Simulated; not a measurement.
## Run report: Si₁₆C₁₇, nudged elastic band (part 3 of 3)

Continued. System: Si₁₆C₁₇ (defect cell, 33 atoms in the cell). Method: DFT PBE, scalar-relativistic, plane waves, PAW, no spin polarisation; cutoff 420 eV, 2×2×2 k-mesh, Gaussian smearing of 0.02 eV. The structure derives from a Materials Project entry. It belongs to a series of runs on one base structure; here: climbing-image band for the jump of C by 1.01 A.

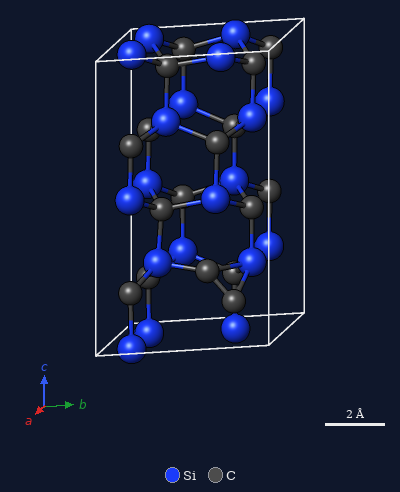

Figure 1. The starting structure (ball-and-stick view of the cell of the calculation, seen slightly off an axis). An atom can appear more than once, as a periodic image.

### The last band as extended XYZ (Å, eV, eV/Å)
```
33
Lattice="6.1839 0.0000 0.0000 -3.0919 5.3554 0.0000 0.0000 0.0000 10.1486" Properties=species:S:1:pos:R:3:forces:R:3 image=0 energy=-14438.04293
Si    0.0020    1.7764    2.5388   -0.0009   0.0010  -0.0008
Si    0.0020    1.7941    7.6194    0.0008  -0.0011  -0.0007
Si   -1.5105    4.4624    2.5554    0.0027   0.0006  -0.0015
Si   -1.5275    4.4782    7.5403   -0.0007   0.0005   0.0014
Si    3.0938    1.5265    2.7040    0.0005   0.0001  -0.0007
Si    3.0939    1.8047    7.5804    0.0016   0.0008   0.0009
Si    1.5144    4.4632    2.5547   -0.0005  -0.0015   0.0010
Si    1.5316    4.4784    7.5405    0.0003  -0.0015   0.0007
Si    1.5286    0.8658    5.1152   -0.0003   0.0006  -0.0005
Si    1.5675    0.9258   10.1354    0.0009   0.0002   0.0005
Si    0.0022    3.5532    5.0544    0.0007   0.0023   0.0000
Si    0.0019    3.5963   10.1022    0.0013  -0.0001   0.0008
Si    4.6597    0.8657    5.1151    0.0010   0.0004  -0.0012
Si    4.6201    0.9258   10.1354    0.0006   0.0013  -0.0004
Si    3.0941    3.5169    4.9781   -0.0001   0.0005  -0.0020
Si    3.0939    3.6998    9.8786   -0.0019  -0.0017   0.0018
C     0.0022    1.7701    4.4383   -0.0006  -0.0023   0.0004
C     0.0019    1.8033    9.5291   -0.0010  -0.0003   0.0017
C    -1.5356    4.4624    4.4501    0.0008  -0.0003   0.0004
C    -1.4898    4.5216    9.4138    0.0004  -0.0005  -0.0004
C     3.0942    1.6609    4.5613   -0.0017  -0.0026   0.0009
C     3.0939    1.8548    9.5093   -0.0002   0.0006   0.0001
C     1.5401    4.4623    4.4496   -0.0017   0.0009   0.0014
C     1.4936    4.5216    9.4139    0.0001   0.0010  -0.0010
C     1.5540    0.8850    1.9093    0.0003   0.0010  -0.0006
C     1.5340    0.9109    6.9926   -0.0006  -0.0006   0.0000
C     0.0021    3.5587    1.8747   -0.0014   0.0003   0.0005
C     0.0021    3.5632    6.9390   -0.0003   0.0011   0.0003
C     4.6336    0.8856    1.9092    0.0008  -0.0003  -0.0018
C     4.6541    0.9109    6.9926   -0.0014   0.0008  -0.0001
C     3.0948    3.2369    2.4885   -0.0002   0.0092  -0.0074
C     3.0939    3.5820    6.9344    0.0002   0.0000   0.0012
C     0.0014   -1.2040    1.4771    0.0004  -0.0103   0.0051
33
Lattice="6.1839 0.0000 0.0000 -3.0919 5.3554 0.0000 0.0000 0.0000 10.1486" Properties=species:S:1:pos:R:3:forces:R:3 image=1 energy=-14438.00792
Si    0.0057    1.7789    2.5373   -0.0037  -0.0025   0.0103
Si    0.0030    1.7907    7.6206   -0.0040   0.0256  -0.0003
Si   -1.4950    4.5183    2.5170   -0.0383  -0.0585   0.0365
Si   -1.5221    4.4817    7.5401   -0.0037  -0.0233   0.0132
Si    3.1074    1.5272    2.7028    0.0019  -0.0157  -0.0140
Si    3.0990    1.8002    7.5789   -0.0013   0.0204   0.0051
Si    1.4929    4.4415    2.6054    0.0328   0.0227  -0.0227
Si    1.5389    4.4690    7.5449   -0.0122  -0.0140  -0.0192
Si    1.5085    0.8597    5.1052    0.0055   0.0259  -0.0133
Si    1.5940    0.9372   10.1267   -0.0155  -0.0242   0.0152
Si   -0.0296    3.5528    5.0594    0.0574  -0.0079  -0.0004
Si    0.0274    3.5949   10.1036   -0.0334   0.0086   0.0012
Si    4.6391    0.8708    5.1280    0.0160  -0.0218  -0.0209
Si    4.6502    0.9061   10.1381   -0.0209   0.0172   0.0142
Si    3.0651    3.5191    4.9753   -0.0123  -0.0061  -0.0047
Si    3.1465    3.6888    9.8810   -0.0140   0.0142  -0.0104
C    -0.0169    1.7698    4.4384    0.0266   0.0050   0.0013
C     0.0216    1.8016    9.5299   -0.0115  -0.0053  -0.0004
C    -1.5706    4.4531    4.4143    0.0308   0.0086   0.0114
C    -1.4527    4.5342    9.4064   -0.0394  -0.0169   0.0184
C     3.0739    1.6620    4.5600    0.0098  -0.0026   0.0185
C     3.1283    1.8455    9.5042   -0.0223   0.0069   0.0062
C     1.5007    4.4722    4.4902    0.0252  -0.0166  -0.0332
C     1.5340    4.4999    9.4252   -0.0363   0.0209  -0.0167
C     1.5673    0.9162    1.8939   -0.0080  -0.0319   0.0173
C     1.5330    0.9094    6.9836    0.0051   0.0041   0.0117
C    -0.0110    3.5632    1.8762   -0.0077  -0.0040  -0.0032
C    -0.0022    3.5601    6.9432    0.0172  -0.0028  -0.0192
C     4.6524    0.8582    1.9175   -0.0259   0.0264  -0.0076
C     4.6539    0.9053    7.0017   -0.0019   0.0004  -0.0171
C     2.9173    3.2269    2.4694    0.1763   0.0044   0.0436
C     3.1002    3.5790    6.9327   -0.0086  -0.0039   0.0015
C     0.0926   -1.2382    1.4791   -0.0834   0.0469  -0.0221
33
Lattice="6.1839 0.0000 0.0000 -3.0919 5.3554 0.0000 0.0000 0.0000 10.1486" Properties=species:S:1:pos:R:3:forces:R:3 image=2 energy=-14438.13154
Si    0.0040    1.7703    2.5331   -0.0155  -0.0263  -0.0113
Si    0.0034    1.7902    7.6227   -0.0075   0.0103   0.0028
Si   -1.4555    4.5298    2.5127    0.1444   0.0465  -0.0240
Si   -1.5175    4.4840    7.5385    0.0180   0.0092  -0.0022
Si    3.0894    1.5552    2.6940   -0.0724   0.1280  -0.0378
Si    3.0985    1.7965    7.5797    0.0076  -0.0054   0.0037
Si    1.4347    4.4567    2.6494   -0.2401   0.0773   0.1966
Si    1.5410    4.4674    7.5516    0.0073   0.0031   0.0159
Si    1.5098    0.8585    5.0986    0.0013   0.0281  -0.0404
Si    1.5895    0.9328   10.1205   -0.0194  -0.0179  -0.0180
Si   -0.0310    3.5495    5.0692    0.0206  -0.0159   0.0394
Si    0.0250    3.5939   10.1060   -0.0175   0.0084   0.0197
Si    4.6386    0.8724    5.1350   -0.0031   0.0065   0.0258
Si    4.6495    0.9037   10.1381   -0.0054  -0.0011   0.0133
Si    3.0633    3.5260    4.9873   -0.0402   0.0309   0.0454
Si    3.1702    3.6797    9.8745    0.1032  -0.0257  -0.0250
C    -0.0150    1.7673    4.4364    0.0146   0.0012  -0.0099
C     0.0195    1.8008    9.5305   -0.0066   0.0037   0.0085
C    -1.5709    4.4453    4.4063   -0.0026  -0.0231  -0.0432
C    -1.4433    4.5412    9.3915    0.0307   0.0359  -0.0523
C     3.0790    1.6726    4.5533    0.0136   0.0558  -0.0268
C     3.1248    1.8365    9.4954   -0.0204  -0.0290  -0.0327
C     1.4889    4.4767    4.5195   -0.0496   0.0211   0.1208
C     1.5420    4.4936    9.4418    0.0315  -0.0201   0.0741
C     1.5627    0.9161    1.8846   -0.0204   0.0025  -0.0414
C     1.5343    0.9093    6.9735    0.0022   0.0112  -0.0421
C    -0.0102    3.5537    1.8773   -0.0065  -0.0347  -0.0028
C    -0.0009    3.5568    6.9475    0.0075  -0.0089   0.0125
C     4.6464    0.8462    1.9199   -0.0264  -0.0431   0.0031
C     4.6548    0.9053    7.0045    0.0009   0.0084   0.0082
C     2.7805    3.2718    2.4393   -0.5826   0.2035  -0.1112
C     3.1025    3.5784    6.9356    0.0058   0.0053   0.0125
C     0.2595   -1.3474    1.4625    0.7270  -0.4458  -0.0812
33
Lattice="6.1839 0.0000 0.0000 -3.0919 5.3554 0.0000 0.0000 0.0000 10.1486" Properties=species:S:1:pos:R:3:forces:R:3 image=3 energy=-14438.30373
Si   -0.0119    1.7691    2.5294   -0.0147   0.0127  -0.0017
Si    0.0048    1.7876    7.6259   -0.0029   0.0002   0.0028
Si   -1.4333    4.5298    2.5131    0.0104  -0.0125  -0.0014
Si   -1.5069    4.4863    7.5362    0.0050  -0.0018   0.0016
Si    3.0572    1.6028    2.6839   -0.0186   0.0441  -0.0164
Si    3.0985    1.7896    7.5755    0.0040  -0.0044   0.0004
Si    1.3852    4.4934    2.6793   -0.0360   0.0267   0.0208
Si    1.5486    4.4657    7.5682    0.0048   0.0023   0.0092
Si    1.5083    0.8636    5.0876   -0.0040   0.0075  -0.0109
Si    1.5889    0.9253   10.1145   -0.0014  -0.0059  -0.0079
Si   -0.0394    3.5449    5.0827    0.0082   0.0019   0.0028
Si    0.0408    3.5921   10.1113    0.0100   0.0020   0.0129
Si    4.6303    0.8814    5.1396   -0.0033  -0.0042   0.0003
Si    4.6510    0.8994   10.1414   -0.0009  -0.0029   0.0046
Si    3.0541    3.5398    5.0044   -0.0205   0.0183   0.0070
Si    3.2109    3.6538    9.8676    0.0199  -0.0156   0.0014
C    -0.0206    1.7674    4.4340    0.0004   0.0010  -0.0025
C     0.0211    1.7982    9.5334    0.0058  -0.0050   0.0025
C    -1.5761    4.4414    4.4033   -0.0041   0.0046  -0.0041
C    -1.4176    4.5424    9.3814    0.0090   0.0020  -0.0028
C     3.0760    1.6956    4.5448   -0.0046   0.0146  -0.0009
C     3.1253    1.8154    9.4779   -0.0058  -0.0190  -0.0117
C     1.4706    4.4823    4.5417   -0.0118   0.0060   0.0115
C     1.5724    4.4814    9.4656    0.0233  -0.0075   0.0161
C     1.5439    0.9056    1.8784   -0.0091  -0.0063  -0.0016
C     1.5353    0.9086    6.9606   -0.0002   0.0005  -0.0053
C    -0.0003    3.5516    1.8780    0.0089   0.0027  -0.0016
C     0.0057    3.5520    6.9560    0.0022  -0.0039   0.0068
C     4.6203    0.8652    1.9249   -0.0193   0.0232  -0.0010
C     4.6561    0.9029    7.0069   -0.0001   0.0019   0.0011
C     2.6843    3.3129    2.3901   -0.0461   0.0263  -0.0228
C     3.1078    3.5792    6.9428    0.0036  -0.0001   0.0042
C     0.3911   -1.5001    1.4497    0.0878  -0.1090  -0.0135
33
Lattice="6.1839 0.0000 0.0000 -3.0919 5.3554 0.0000 0.0000 0.0000 10.1486" Properties=species:S:1:pos:R:3:forces:R:3 image=4 energy=-14438.24780
Si   -0.0153    1.7879    2.5309   -0.0181  -0.0011  -0.0036
Si    0.0045    1.7833    7.6255    0.0095   0.0064  -0.0032
Si   -1.4343    4.5135    2.5118    0.0673   0.0679   0.0022
Si   -1.5089    4.4782    7.5367    0.0142   0.0064  -0.0001
Si    3.0319    1.6586    2.6700   -0.0073  -0.1863   0.0829
Si    3.0937    1.7779    7.5591    0.0014   0.0143   0.0181
Si    1.3633    4.5488    2.6873    0.0460  -0.1079  -0.0147
Si    1.5555    4.4624    7.5796   -0.0040  -0.0046  -0.0075
Si    1.5090    0.8700    5.0765   -0.0138  -0.0061   0.0231
Si    1.5805    0.9070   10.1090    0.0086  -0.0115   0.0059
Si   -0.0433    3.5501    5.0927    0.0097  -0.0021  -0.0243
Si    0.0525    3.5869   10.1179   -0.0161   0.0103  -0.0110
Si    4.6244    0.8931    5.1382    0.0101  -0.0143   0.0063
Si    4.6485    0.8996   10.1409    0.0041  -0.0102   0.0053
Si    3.0454    3.5548    5.0001    0.0037  -0.0107   0.0161
Si    3.2249    3.6059    9.8655    0.0135   0.0674   0.0137
C    -0.0229    1.7754    4.4350   -0.0008  -0.0017  -0.0060
C     0.0209    1.7936    9.5329    0.0012  -0.0113   0.0014
C    -1.5754    4.4440    4.4046   -0.0120   0.0093  -0.0240
C    -1.4187    4.5215    9.3839    0.0321   0.0225  -0.0205
C     3.0744    1.7146    4.5346   -0.0090  -0.0329   0.0569
C     3.1156    1.7803    9.4518    0.0105   0.0330   0.0589
C     1.4552    4.4959    4.5490    0.0318  -0.0098  -0.0297
C     1.5963    4.4704    9.4882   -0.0126   0.0072  -0.0238
C     1.5270    0.8927    1.8783   -0.0045   0.0117   0.0060
C     1.5319    0.8993    6.9514    0.0031   0.0093   0.0113
C     0.0243    3.5659    1.8816   -0.0117  -0.0157  -0.0212
C     0.0091    3.5491    6.9670    0.0081  -0.0036  -0.0325
C     4.6014    0.9093    1.9237   -0.0038  -0.0456   0.0048
C     4.6567    0.8985    7.0060   -0.0004   0.0022   0.0054
C     2.6751    3.3914    2.4108   -0.0868  -0.2801  -0.0771
C     3.1060    3.5744    6.9417    0.0045  -0.0044  -0.0010
C     0.4876   -1.6920    1.4483   -0.0782   0.4921  -0.0178
33
Lattice="6.1839 0.0000 0.0000 -3.0919 5.3554 0.0000 0.0000 0.0000 10.1486" Properties=species:S:1:pos:R:3:forces:R:3 image=5 energy=-14437.96857
Si   -0.0085    1.7896    2.5358   -0.0067   0.0050   0.0057
Si    0.0041    1.7814    7.6235   -0.0048   0.0016  -0.0057
Si   -1.4586    4.4853    2.5138   -0.0069  -0.0031  -0.0041
Si   -1.5144    4.4745    7.5377   -0.0014  -0.0019   0.0020
Si    3.0374    1.7241    2.6371   -0.0039  -0.0157   0.0047
Si    3.0912    1.7730    7.5483    0.0067   0.0004  -0.0054
Si    1.3456    4.5865    2.6957   -0.0004  -0.0217   0.0051
Si    1.5579    4.4594    7.5806    0.0000   0.0044  -0.0063
Si    1.5133    0.8704    5.0666    0.0018   0.0103  -0.0003
Si    1.5783    0.9035   10.1059    0.0022  -0.0028  -0.0003
Si   -0.0438    3.5483    5.0996    0.0137  -0.0028  -0.0055
Si    0.0553    3.5868   10.1255   -0.0030   0.0037   0.0042
Si    4.6231    0.8946    5.1321    0.0003  -0.0046  -0.0017
Si    4.6472    0.9004   10.1418   -0.0020   0.0007   0.0049
Si    3.0410    3.5598    4.9920   -0.0147  -0.0017  -0.0031
Si    3.2201    3.5785    9.8638    0.0059  -0.0095   0.0029
C    -0.0214    1.7735    4.4374    0.0011   0.0014  -0.0037
C     0.0199    1.7930    9.5326    0.0034  -0.0008   0.0035
C    -1.5698    4.4405    4.4114    0.0038   0.0017  -0.0035
C    -1.4316    4.5133    9.3947    0.0015  -0.0003   0.0002
C     3.0773    1.7251    4.5136   -0.0035   0.0026   0.0017
C     3.1125    1.7644    9.4308   -0.0017   0.0062   0.0103
C     1.4438    4.4965    4.5557    0.0033  -0.0009  -0.0074
C     1.6044    4.4677    9.4994   -0.0031  -0.0040   0.0005
C     1.5299    0.8839    1.8798    0.0023   0.0035   0.0037
C     1.5320    0.8952    6.9453    0.0000  -0.0005  -0.0002
C     0.0323    3.5720    1.8922   -0.0071  -0.0003  -0.0033
C     0.0078    3.5472    6.9768   -0.0003  -0.0041   0.0003
C     4.6034    0.9232    1.9231    0.0054   0.0043  -0.0054
C     4.6558    0.8958    7.0031    0.0017   0.0013   0.0014
C     2.6984    3.5176    2.4451    0.0178  -0.0187   0.0147
C     3.1036    3.5712    6.9396    0.0016  -0.0025  -0.0030
C     0.5241   -1.8980    1.4499   -0.0127   0.0487  -0.0070
33
Lattice="6.1839 0.0000 0.0000 -3.0919 5.3554 0.0000 0.0000 0.0000 10.1486" Properties=species:S:1:pos:R:3:forces:R:3 image=6 energy=-14438.04293
Si   -0.0086    1.7877    2.5388    0.0013   0.0002  -0.0008
Si    0.0068    1.7789    7.6194   -0.0013  -0.0002  -0.0007
Si   -1.5298    4.4900    2.5547   -0.0010   0.0012   0.0010
Si   -1.5253    4.4675    7.5405   -0.0015   0.0005   0.0007
Si    3.0739    1.7546    2.5554   -0.0009  -0.0026  -0.0015
Si    3.0960    1.7614    7.5403    0.0008   0.0003   0.0014
Si    1.3211    4.5906    2.7040   -0.0002  -0.0004  -0.0007
Si    1.5619    4.4513    7.5804   -0.0002  -0.0018   0.0009
Si    1.5301    0.8992    5.0544    0.0017  -0.0018   0.0000
Si    1.5676    0.8779   10.1022   -0.0007  -0.0010   0.0008
Si   -0.0342    3.5649    5.1151   -0.0001  -0.0011  -0.0012
Si    0.0377    3.5690   10.1354    0.0008  -0.0012  -0.0004
Si    4.6234    0.9210    5.1152    0.0007   0.0000  -0.0005
Si    4.6559    0.8573   10.1354   -0.0003  -0.0009   0.0005
Si    3.0446    3.5951    4.9781    0.0005  -0.0002  -0.0020
Si    3.2031    3.5038    9.8786   -0.0005   0.0025   0.0018
C    -0.0141    1.7907    4.4383   -0.0017   0.0017   0.0004
C     0.0147    1.7744    9.5291    0.0002   0.0010   0.0017
C    -1.5435    4.4682    4.4496    0.0016   0.0011   0.0014
C    -1.4689    4.4788    9.4139    0.0008  -0.0006  -0.0010
C     3.0864    1.7763    4.4501   -0.0007  -0.0005   0.0004
C     3.1147    1.7071    9.4138   -0.0006  -0.0001  -0.0004
C     1.4373    4.5230    4.5613   -0.0014   0.0028   0.0009
C     1.6053    4.4263    9.5093    0.0007  -0.0001   0.0001
C     1.5349    0.8965    1.8747    0.0009   0.0011   0.0005
C     1.5388    0.8942    6.9390    0.0011  -0.0003   0.0003
C    -0.0039    3.5775    1.9092   -0.0007  -0.0005  -0.0018
C     0.0078    3.5471    6.9926    0.0014   0.0008  -0.0001
C     4.6273    0.8895    1.9093    0.0007  -0.0007  -0.0006
C     4.6598    0.8938    6.9926   -0.0002   0.0008   0.0000
C     2.8018    3.7345    2.4885    0.0081  -0.0044  -0.0074
C     3.1011    3.5627    6.9344   -0.0001  -0.0002   0.0012
C     0.5025   -2.0769    1.4771   -0.0091   0.0048   0.0051
```

### Summary

- outcome: converged
- highest image above the start: 0.074 eV
- highest image above the end: 0.074 eV
- electrons treated: 132
- hardware: 4 threads of Arm Neoverse V1, 24 GiB of memory available, shared host
- wall time: 6.5 min (CPU time 17 min)
- peak memory: 2.1 GiB

The k-point mesh may be coarse for a cell of this size, so the results may not be converged. Whether the highest image is a saddle point, and of what order, was not checked.
